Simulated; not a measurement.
## SnS2: single-point calculation

- system: SnS2 (P-3m1, 3 atoms in the cell)
- method: DFT, r2SCAN, PAW with the program's default frozen-core files, scalar-relativistic; levels and slopes about the band extrema at the converged density, no spin polarisation

The structure derives from an entry of the Crystallography Open Database.

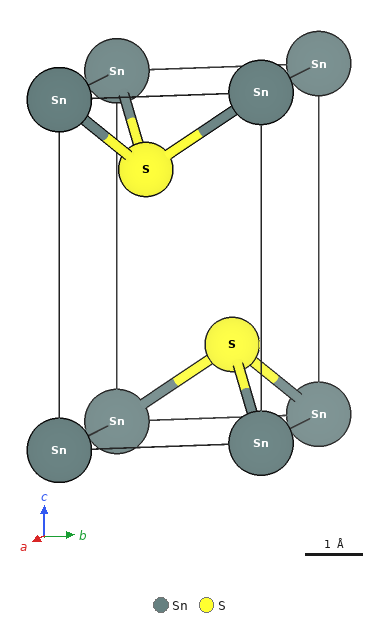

Fig. 1: The structure (ball-and-stick view of the cell of the calculation, seen slightly off an axis). Near neighbours in the crystal (not all of them lie inside the picture): Sn has 6 S at 2.58 Å; S has 3 Sn at 2.58 Å.

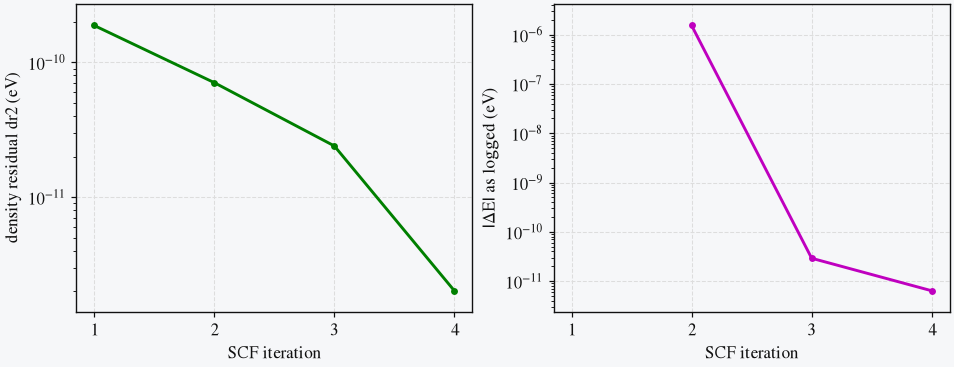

Fig. 2: Convergence of the self-consistent field: density residual dr2 and size of the energy change against the SCF iteration. The residual falls at every step.

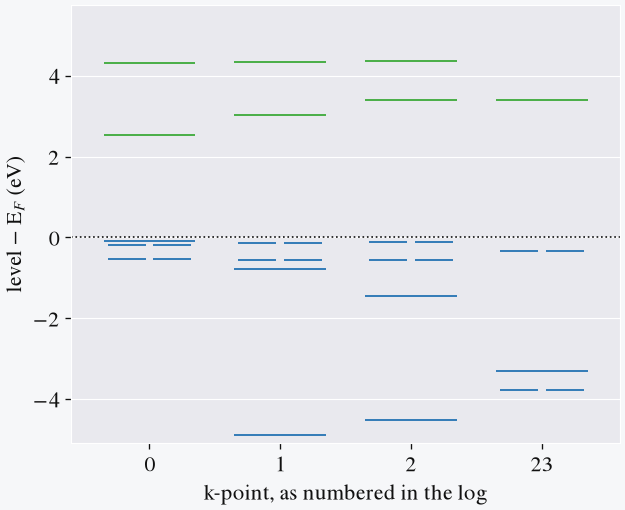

Fig. 3: Kohn–Sham levels near the Fermi level (dotted) at the few k-points that the log prints; levels within 0.02 eV of each other stand side by side. Among these points the highest filled and lowest empty levels are 2.62 eV apart; the gap on the full mesh, 1.93 eV, has an edge at a point that isn't printed.

The input and output of the run follow.

## Input file
```yaml
crystal:
  lattice:
    - [3.67330377743, 0.0, 0.0]
    - [-1.83665188872, 3.18117438707, 0.0]
    - [0.0, 0.0, 6.26477477029]
  atoms:
    - { symbol: Sn, position: [0.0, 0.0, 0.0] }
    - { symbol: S, position: [0.333333333333, 0.666666666667, 0.23336919599] }
    - { symbol: S, position: [0.666666666667, 0.333333333333, 0.76663080401] }
kpoints:
  mp_grid: { grid: [6, 6, 4] }
scf:
  occupations: { method: fixed }
hamiltonian:
  xc: r2scan
  pseudopotentials: { kind: paw }
output:
  eigenstates:
    kpoints:
      - [0.0, -0.521945748, 0.334116103]
      - [0.002923122, -0.523407309, 0.334116103]
      - [0.005846244, -0.52486887, 0.334116103]
      - [0.011692489, -0.527791992, 0.334116103]
      - [-0.002923123, -0.520484187, 0.334116103]
      - [-0.005846245, -0.519022625, 0.334116103]
      - [-0.011692489, -0.516099503, 0.334116103]
      - [0.0, -0.51941425, 0.334116103]
      - [0.0, -0.516882751, 0.334116103]
      - [0.0, -0.511819755, 0.334116103]
      - [0.0, -0.524477246, 0.334116103]
      - [0.0, -0.527008744, 0.334116103]
      - [0.0, -0.53207174, 0.334116103]
      - [0.0, -0.521945748, 0.339101452]
      - [0.0, -0.521945748, 0.344086802]
      - [0.0, -0.521945748, 0.3540575]
      - [0.0, -0.521945748, 0.329130754]
      - [0.0, -0.521945748, 0.324145404]
      - [0.0, -0.521945748, 0.314174706]
      - [0.002066959, -0.521189188, 0.334116103]
      - [0.004133919, -0.520432628, 0.334116103]
      - [0.008267838, -0.518919509, 0.334116103]
      - [-0.00206696, -0.522702307, 0.334116103]
      - [-0.00413392, -0.523458867, 0.334116103]
      - [-0.008267839, -0.524971987, 0.334116103]
      - [0.002066959, -0.522979228, 0.337641277]
      - [0.004133919, -0.524012707, 0.341166452]
      - [0.008267838, -0.526079667, 0.3482168]
      - [-0.00206696, -0.520912268, 0.330590929]
      - [-0.00413392, -0.519878788, 0.327065754]
      - [-0.008267839, -0.517811829, 0.320015406]
      - [0.0, -0.520155708, 0.337641277]
      - [0.0, -0.518365669, 0.341166452]
      - [0.0, -0.51478559, 0.3482168]
      - [0.0, -0.523735787, 0.330590929]
      - [0.0, -0.525525827, 0.327065754]
      - [0.0, -0.529105906, 0.320015406]
      - [0.001687665, -0.521328019, 0.336994396]
      - [0.00337533, -0.520710291, 0.339872689]
      - [0.006750661, -0.519474834, 0.345629274]
      - [-0.001687666, -0.522563476, 0.33123781]
      - [-0.003375331, -0.523181205, 0.328359517]
      - [-0.006750662, -0.524416661, 0.322602932]
      - [0.0, 0.0, 0.0]
      - [0.002923122, -0.001461561, 0.0]
      - [0.005846245, -0.002923122, 0.0]
      - [0.011692489, -0.005846245, 0.0]
      - [0.0, 0.002531498, 0.0]
      - [0.0, 0.005062996, 0.0]
      - [0.0, 0.010125993, 0.0]
      - [0.0, 0.0, 0.004985349]
      - [0.0, 0.0, 0.009970699]
      - [0.0, 0.0, 0.019941397]
      - [0.00206696, 0.00075656, 0.0]
      - [0.004133919, 0.001513119, 0.0]
      - [0.008267838, 0.003026239, 0.0]
      - [0.00206696, -0.00103348, 0.003525174]
      - [0.004133919, -0.00206696, 0.007050349]
      - [0.008267838, -0.004133919, 0.014100697]
      - [0.0, 0.00179004, 0.003525174]
      - [0.0, 0.003580079, 0.007050349]
      - [0.0, 0.007160158, 0.014100697]
      - [0.001687665, 0.000617728, 0.002878293]
      - [0.003375331, 0.001235457, 0.005756586]
      - [0.006750662, 0.002470914, 0.011513171]
      - [1.0e-09, 0.161773421, -0.125492961]
      - [0.002923123, 0.160311859, -0.125492961]
      - [0.005846245, 0.158850298, -0.125492961]
      - [0.01169249, 0.155927176, -0.125492961]
      - [-0.002923122, 0.163234982, -0.125492961]
      - [-0.005846244, 0.164696543, -0.125492961]
      - [-0.011692489, 0.167619665, -0.125492961]
      - [1.0e-09, 0.164304919, -0.125492961]
      - [1.0e-09, 0.166836417, -0.125492961]
      - [1.0e-09, 0.171899413, -0.125492961]
      - [1.0e-09, 0.159241922, -0.125492961]
      - [1.0e-09, 0.156710424, -0.125492961]
      - [1.0e-09, 0.151647428, -0.125492961]
      - [1.0e-09, 0.161773421, -0.120507611]
      - [1.0e-09, 0.161773421, -0.115522262]
      - [1.0e-09, 0.161773421, -0.105551563]
      - [1.0e-09, 0.161773421, -0.13047831]
      - [1.0e-09, 0.161773421, -0.135463659]
      - [1.0e-09, 0.161773421, -0.145434358]
      - [0.00206696, 0.16252998, -0.125492961]
      - [0.00413392, 0.16328654, -0.125492961]
      - [0.008267839, 0.164799659, -0.125492961]
      - [-0.002066959, 0.161016861, -0.125492961]
      - [-0.004133919, 0.160260301, -0.125492961]
      - [-0.008267838, 0.158747182, -0.125492961]
      - [0.00206696, 0.160739941, -0.121967786]
      - [0.00413392, 0.159706461, -0.118442612]
      - [0.008267839, 0.157639501, -0.111392263]
      - [-0.002066959, 0.1628069, -0.129018135]
      - [-0.004133919, 0.16384038, -0.132543309]
      - [-0.008267838, 0.16590734, -0.139593658]
      - [1.0e-09, 0.16356346, -0.121967786]
      - [1.0e-09, 0.1653535, -0.118442612]
      - [1.0e-09, 0.168933579, -0.111392263]
      - [1.0e-09, 0.159983381, -0.129018135]
      - [1.0e-09, 0.158193342, -0.132543309]
      - [1.0e-09, 0.154613262, -0.139593658]
      - [0.001687666, 0.162391149, -0.122614668]
      - [0.003375331, 0.163008877, -0.119736375]
      - [0.006750662, 0.164244334, -0.113979789]
      - [-0.001687665, 0.161155692, -0.128371253]
      - [-0.00337533, 0.160537964, -0.131249546]
      - [-0.006750661, 0.159302507, -0.137006132]
    de_dk: true
    e_range: [-3, 4.914274243361]
checkpoint:
  read: ck
```

Launched with:
```bash
dft run input.yaml --threads 1 --pin off --max-ram 3072MiB --backend cpu --events-out ev --progress --plain --runs-dir out
```

## The program's output
```
Engine: dft, x86_64-unknown-linux-gnu
Pseudopotentials: kind: paw
Pseudopotential: Sn, paw, valence charge 14, recommended cutoff 500 eV (meta_gga), Sn.paw
Pseudopotential: S, paw, valence charge 6, recommended cutoff 500 eV (meta_gga), S.paw
Functional definition: r2SCAN
  parameter k0 = 0.174
  parameter k1 = 0.065
  parameter a1 = 4.9479
  exchange = r2scan_x(k0 = k0, k1 = k1, a1 = a1)
  correlation = r2scan_c
Crystal: 3 atoms, lattice volume = 73.207 Å³
Basis set: ecut = 500 eV, 1883 PW (Γ), exchange–correlation on 108×108×192 points (64 copies of the dense FFT grid, shifted against one another)
Bands: 17, of which v1, the nominal top of the filled ones, is band 13 counted from 1 (12 counted from 0)
Symmetry: 12 space group operations
Space group: P-3m1 (ITA 164), of the structure as read, at distance tolerance 4.2e-5 Å
k-points: 24 of 144
Non-local potential: Sn, projectors of the file, l = 0: 2, l = 1: 2, l = 2: 2, l = 3: 2
Non-local potential: S, projectors of the file, l = 0: 2, l = 1: 2, l = 2: 2
PAW form: soft (Blöchl's): semilocal exchange-correlation on the pseudo side does not see the compensation charge
PAW frozen core: Sn, regenerated for the run's functional (the file was generated under x = pbe(κ = 0.804, μ = 0.2195149727645171), c = pbe(β = 0.06672455060314922))
PAW frozen core: S, regenerated for the run's functional (the file was generated under x = pbe(κ = 0.804, μ = 0.2195149727645171), c = pbe(β = 0.06672455060314922))
PAW one-centre angular grid: Sn, 590 points (default); XC on 249 of its mesh's 2787 points in the sphere
PAW one-centre angular grid: S, 302 points (default); XC on 160 Gauss nodes
Initial density: read from a saved state, or passed on in memory by an earlier SCF of this step, an earlier step, the calling program or the single point that the run made first
Stability of the state it starts from, as read at its close in the unpolarized treatment: not read negative (Ritz values of 1 − χ₀K, real part plus size of imaginary part, from 0.94 to 1.0, by its mixing steps under the symmetry group of the SCF that read it)
Initial wavefunctions: pseudopotential atomic-orbital guess
Functional: x = r2scan, c = r2scan; τ floored in thin density (d = 2e-4 eV/Å³)
iter 1 solved again at ethr=4.31e-7 eV; its pass at ethr=3.10e-3 eV (dr2=1.12e-4 eV) is discarded
SCF iter   1: F=—  HF=-7851.743397 eV  |F-HF|=—  |Δ(HF+E_count)|=         —  Δρ=6.45e-7  dr2=1.88e-10  dr2_τ=2.15e-11  ethr=4.31e-7  ⟨swp⟩=3.4  Hψ=3105  notcnv=0  defer=45
eigensolver tolerance schedule: the retry pair's looser diagonalisation over-reported the residual by 595025.28 of it (diagonalisation noise at an unbounded share of the residual, at the tolerance the schedule requests for it); recorded, not acted on — ethr = c·dr2/N_el stays at c = 1.0e-1
preconditioner: auto → Resta (q_TF=auto, 2.296 Å⁻¹)  ε∞=2.7  [insulator: Δε(μ)=1.928 eV  Ē_g=16.892 eV  n_scr=22 (ndim 8)  ℏωp=22.1 eV  f_vac=0.066  ε∞_Penn≈2.7]
SCF iter   2: F=—  HF=-7851.743395 eV  |F-HF|=—  |Δ(HF+E_count)|=   1.54e-6  Δρ=4.01e-7  dr2=7.08e-11  dr2_τ=2.80e-11  ethr=1.00e-12  ⟨swp⟩=4.3  Hψ=1237  notcnv=0  defer=41
SCF iter   3: F=—  HF=-7851.743395 eV  |F-HF|=—  |Δ(HF+E_count)|=  2.91e-11  Δρ=2.34e-7  dr2=2.40e-11  dr2_τ=3.42e-12  ethr=1.00e-12  ⟨swp⟩=1.0  Hψ=408  notcnv=0  defer=41
SCF iter   4: F=-7851.743395 eV  HF=-7851.743395 eV  |F-HF|=4.55e-12  |Δ(HF+E_count)|=  6.37e-12  Δρ=6.33e-8  dr2=2.02e-12  dr2_τ=2.18e-13  ethr=1.00e-12  ⟨swp⟩=5.5  Hψ=1602  notcnv=0
SCF 1 converged in 4 iterations: F = -7851.743395 eV  dr2 = 2.02e-12
  greatest PAW one-centre occupation: 0.993 electrons in one spin orbital (limit 2), on the Sn atom at site 0 (counted from 0), in its partial waves of l = 2
NSCF: frozen V_eff on 108 k-points
SCF converged after 4 iterations
Free energy (F): -7851.743395 eV
Harris-Foulkes:  -7851.743395 eV  (|F-HF|=4.55e-12)
Internal energy: -7851.743395 eV  (E = F + TS)
E sigma→0 (E₀):  -7851.743395 eV
Fermi energy:    5.113629 eV
--- Per-component energies (eV) ---
  E_band       = -159.624704
  E_kinetic    = 399.458661
  E_local      = -1801.389594  (includes V_loc(G=0)·N_el)
  E_nonlocal   = 26.111858
  E_hartree    = 937.969612
  E_xc         = -555.413361
  E_vxc        = -289.948374  (∫ρ·V_xc dr)
  E_paw        = -5385.431760  (= ΣΔE_a)
  E_vpaw       = -384.997345  (= ΣTr[D̂ρ^β])
  E_aug_tail   = 0.000001  (compensation charges beyond the density's cutoff)
  E_vtau       = 15.200888  (kinetic-family band-sum trace: ∫τ·v_τ [+ j·A + Jᵃ·Aᵃ] dr)
  E_ewald      = -1473.564599
  E_core_change = 0.515786  (= ΣΔE_core)
  E_smearing   = -0.000000  (= −TS)
  E_closure    = 0.000000  (closes the sum)
  Σ components = -7851.743395   (vs F -7851.743395, Δ=0.00e0)
--- Band table (eV; the first three rows and the last of 24) ---
  k-point 0: bands = ["-16.3564", "-16.3564", "-16.3070", "-16.2828", "-16.2828", "-8.9321", "-6.9772", "-0.0716", "4.5858", "4.5858", "4.9356", "4.9356", "5.0225", "7.6449", "9.4252", "11.0549", "11.0549"]
  k-point 1: bands = ["-16.3564", "-16.3564", "-16.3070", "-16.2828", "-16.2828", "-8.8929", "-7.0657", "0.2330", "4.3256", "4.5651", "4.5651", "4.9672", "4.9672", "8.1333", "9.4477", "10.9864", "10.9864"]
  k-point 2: bands = ["-16.3564", "-16.3564", "-16.3070", "-16.2828", "-16.2828", "-8.8506", "-7.1556", "0.6084", "3.6742", "4.5471", "4.5471", "4.9961", "4.9961", "8.5046", "9.4686", "10.9204", "10.9204"]
  k-point 23: bands = ["-16.3839", "-16.3839", "-16.2815", "-16.2815", "-16.2573", "-6.4775", "-6.4775", "-1.8887", "1.3404", "1.3404", "1.8007", "4.7808", "4.7808", "8.5148", "11.3702", "11.3702", "13.0308"]
```

## Summary

- outcome: converged
- space group (tolerance 0.01 Å): P-3m1 (164)
- electrons treated: 26
- free energy: −7851.7434 eV
- Fermi energy: 5.114 eV
- gap on the k-point mesh: 1.93 eV
- hardware: 1 thread of Intel Xeon (Granite Rapids), 64 GiB of memory available, shared host
- wall time: 6 s
- peak memory: 0.49 GiB
